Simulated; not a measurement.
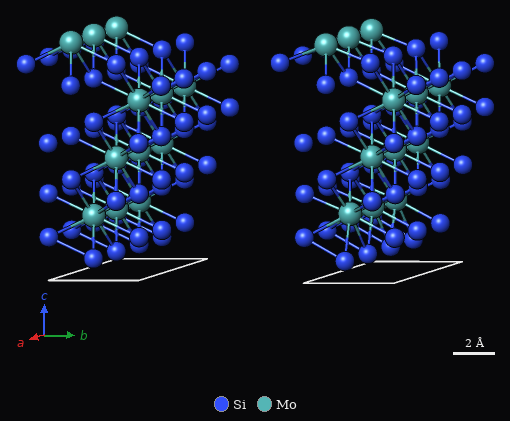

Two geometries of a slab of composition Si$_{2}$Mo (cut from the I4/mmm phase), drawn at one scale. One is the start of a relaxation, the other its converged end. A ball-and-stick model of the 3 × 1 repeat of the cell, outlined in the plane, without the vacuum, seen slightly off an axis.

Method: DFT PBEsol, scalar-relativistic, plane waves, PAW. (plane-wave cutoff 420 eV; k-point mesh 12 × 8 × 1; occupations gaussian; smearing width 0.1 eV; no spin polarisation; dipole correction; atoms relaxed in a fixed cell; force threshold 0.02 eV/Å; at most 60 steps)

**Which of the two is the end point?**

The right one is the relaxed one. Case: (1 0 1) slab, atoms relaxed. The slab is the (1 0 1) face of Si2Mo. The energy falls by 0.227 eV per cell of the calculation in 9 accepted moves (12 points after the start). Largest force component: 1.8 eV/Å at the start, 0.013 eV/Å at the end. The line search rejected the trial steps at points 8, 9, 11 of the run, counted from 0. The forces were under the threshold at step 5 (counted from 0), but the run went on from there. The atom that moves furthest relative to the structure's centre is a Si atom (0.24 Å at 54° to the normal (−c side)). By element the largest moves are Si 0.24 Å, Mo 0.12 Å. The cell doesn't change. Some distances before and after: Si–Si 2.580 → 2.427 Å, Mo–Si 2.599 → 2.732 Å, Mo–Mo 3.190 → 3.069 Å, Mo–Si 2.599 → 2.484 Å. Among the angles between lasting bonds that change: Si–Mo–Si 104.3° → 110.3°, Si–Mo–Si 119.8° → 125.5°, Mo–Si–Mo 119.8° → 125.5°.

Timing: the PBEsol relaxation behind this (12 atoms in its input) took 17 min on one thread (processor not recorded). The program was a development build.
